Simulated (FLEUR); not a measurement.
System: GaP.

```
Ga P
1.0
     3.88603    0.00000    0.00000
    -1.94302    3.36540    0.00000
     0.00000    0.00000   19.29243
Ga P
6 6
Cartesian
  0.0000 2.2436 4.4621
  0.0000 0.0000 10.8931
  1.9430 1.1218 17.3238
  0.0000 2.2436 1.9686
  0.0000 0.0000 8.3993
  1.9430 1.1218 14.8303
  1.9430 1.1218 5.3236
  0.0000 2.2436 11.7545
  0.0000 0.0000 18.1852
  0.0000 0.0000 1.1072
  1.9430 1.1218 7.5379
  0.0000 2.2436 13.9689
```

Space group R-3m; a structure from a database of computed crystals, not necessarily the ambient phase.

Computed with Kohn-Sham DFT of a periodic cell, PBE, all-electron (FLEUR MaX-R8.1 (later development tree)).

Q: Predict the electron density between the atoms.

A: P–P (2.21 Å): ρ is about 0.76 e/Å³ halfway.
Ga–P (2.40 Å): ρ is about 0.52 e/Å³ halfway.
Ga–Ga (2.49 Å): the density is about 0.42 e/Å³ at the midpoint.

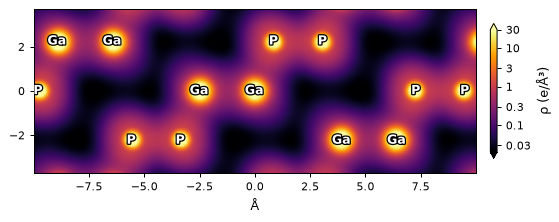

Computed electron density on the (110) plane of the conventional cell. 

The calculation treats all electrons.

The PBE single point behind this (4 atoms in its input) took 11 min (wall time) on one thread of Arm Neoverse V2. The command was `inpgen -f crystal.txt -profile fastHighL; fleur_MPI`. The host was shared, so the time is rough.
